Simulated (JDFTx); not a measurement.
**A series of single points on Y**

System: Y (P6₃/mmc, 2 atoms in the cell).
Method: Kohn-Sham DFT of a periodic cell, RPBE, PseudoDojo-SR-PBE-0.5-standard, no spin polarisation (JDFTx 1.7.0 (patched build)).

The 7 runs differ only in the geometry, by an even scaling of the cell at fixed fractional positions. The structure derives from an entry of the Crystallography Open Database.

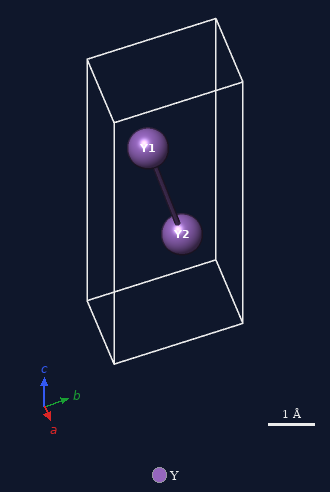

Figure 1. The structure of run 4 (ball-and-stick view of the cell of the calculation, seen at an oblique angle; atoms are numbered from 1 in the order of the input).

### Input of run 4
```
lattice Hexagonal 6.8925870670 10.8292645298
coords-type Lattice
ion Y      0.6666666667     0.3333333333     0.7500000000 1
ion Y      0.3333333333     0.6666666667     0.2500000000 1

ion-species pseudo/Y.upf
elec-cutoff 36 288
elec-ex-corr gga-x-rpbe gga-c-pbe
kpoint-folding 8 8 5
elec-smearing Fermi 0.0018374661
elec-n-bands 17
electronic-SCF nIterations 100 energyDiffThreshold 1e-09
electronic-minimize nIterations 30 energyDiffThreshold 1e-7
forces-output-coords Cartesian

dump-name run.$VAR
dump End Ecomponents EigStats BandEigs Kpoints Forces Stress
```

Command:
```bash
jdftx -c 1 -i Y.in -o Y.out
```

Run 6 has the same physical settings and fractional positions; its lattice vectors (Å) are:
```
   3.695398    0.000000    0.000000
  -1.847699    3.200308    0.000000
   0.000000    0.000000    5.806011
```

### Results, with one run withheld

| run | volume per atom (Å³) | free energy per atom, from the lowest run given (meV) | pressure (GPa) |
| --- | --- | --- | --- |
| 1 | 31.031 | 38.49 | 4.23 |
| 2 | 31.691 | 23.09 | 3.21 |
| 3 | 32.351 | 11.72 | 2.26 |
| 4 | 33.012 | 4.12 | 1.39 |
| 5 | 33.672 | 0.00 | 0.58 |
| 6 | 34.332 | ? | ? |
| 7 | 34.992 | 1.19 | −0.87 |

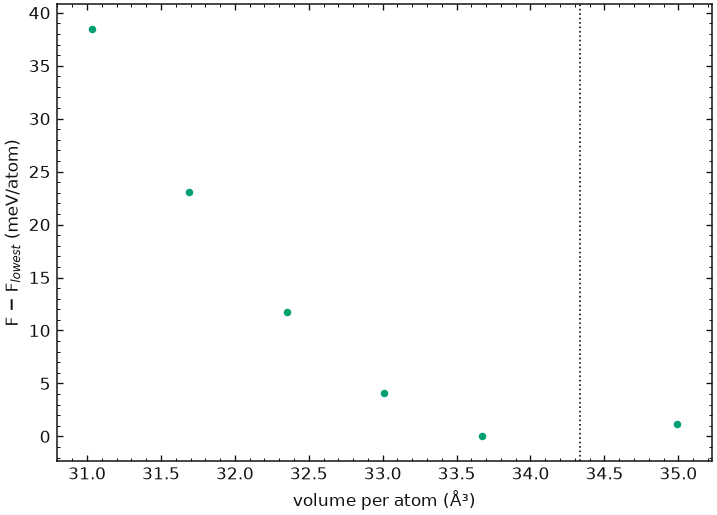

Figure 2. Free energy per atom of the runs given; the dotted line marks run 6.

Estimate the energy of run 6 from the others.

A cubic polynomial in V^(−2/3) (the Birch–Murnaghan form), fitted to the 6 runs given, misses them by at most 0.01 meV per atom. With x = V^(−2/3) − 0.09769 Å⁻², it reads F = 6.6906 + 5492.3 x + 9.6963e+05 x² − 5.5837e+06 x³ (meV per atom). At run 6 it gives −0.90 meV per atom, and the run itself gives −0.89. The slope of the fit gives a pressure −dF/dV of −0.15 GPa there, and the run prints −0.18 GPa. The fit has its minimum at 34.193 Å³ per atom, where V d²F/dV² gives 38.1 GPa. Cell shape and fractional positions are held, so this is the stiffness under even scaling; the relaxed bulk modulus wasn't computed.

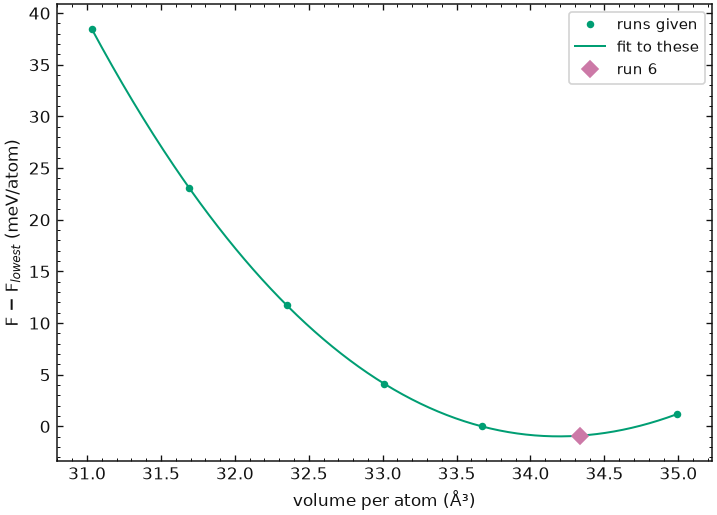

Figure 3. The fit and the withheld run.

### Some lines of the output (run 6)
```
[...]
unit cell volume = 463.37
     Etot =      -77.0872036521050177
        F =      -77.0887085191043013
	HOMO-LUMO gap: +0.000345
	Optical gap  : +0.003613 at state 14 ( [ +0.000000 +0.500000 +0.400000 ] spin 0 )
```

Cost: 7 timed runs behind this (RPBE equation of state; inputs of 2 atoms) took 99 s to 1.9 min of wall time each (median 1.7 min), on one thread of Arm Neoverse V2. The hosts were shared, so the times are rough.
